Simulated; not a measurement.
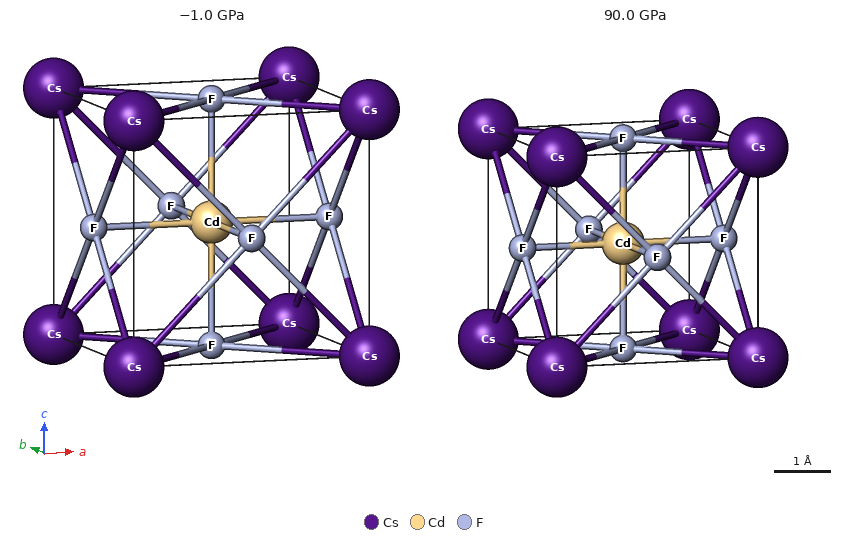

Crystalline CsCdF₃ (set up in Pm-3m), relaxed (cell and atoms) at several target pressures. The picture shows the first and the last member. A ball-and-stick model of the cell of the calculation, seen slightly off an axis.

Computed with an electronic-structure code: DFT PBEsol, scalar-relativistic, plane waves, PAW. (plane-wave cutoff 420 eV; k-point mesh 6 × 6 × 6; occupations gaussian; smearing width 0.02 eV; no spin polarisation; cell and atoms relaxed; force threshold 0.008 eV/Å)

```tsv
pressure (GPa)	volume (Å³/atom)	a (Å)	band gap (eV)
−1.0	18.051	4.486	3.20
0.0	17.773	4.462	3.23
1.0	17.490	4.439	3.26
4.0	16.801	4.380	3.33
12.0	15.493	4.263	3.47
25.0	?	?	?
50.0	12.635	3.983	3.87
90.0	11.235	3.830	4.18
```

Question: One row is withheld. What does the calculation give there?

Answer: Murnaghan's form V = V₀(1 + B′P/B₀)^(−1/B′), with V₀ = 17.773 Å³ from the row at zero pressure, fits the other rows with B₀ = 64.6 GPa and B′ = 4.22 (largest miss 0.032 Å³). At 25.0 GPa it gives 17.773 × (1 + 4.22 × 25.0/64.6)^(−1/4.22) = 14.129 Å³ per atom. The calculation gives 14.166 Å³/atom (a = 4.138 Å). The estimate is 0.037 Å³/atom too low. For the gap a parabola through the rows 1.0, 4.0, 12.0 gives 3.55 eV, and the calculation 3.63 eV (semilocal gaps, lower than measured ones as a rule). From the first member to the last: Cd–Cs 3.885 → 3.317 Å, Cs–F 3.172 → 2.708 Å, Cd–F 2.243 → 1.915 Å.

The whole series:

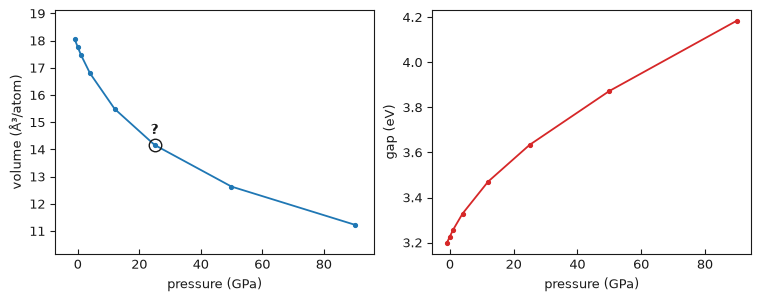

Run times: 8 of the runs behind this (inputs of 5 atoms) took 6 to 19 s of wall time each (median 11 s), on 1 to 2 threads of AMD EPYC 7R43 (Zen 3) or Intel Xeon Platinum 8488C (Sapphire Rapids). For example: PBEsol cell relaxation, 6 s on 2 threads. Launch command of the longest: `dft run input.yaml --threads 1 --pin off --max-ram 2560MiB --backend cpu --events-out ev --progress --plain --runs-dir out`. The hosts were shared with other jobs. The program was a development build.
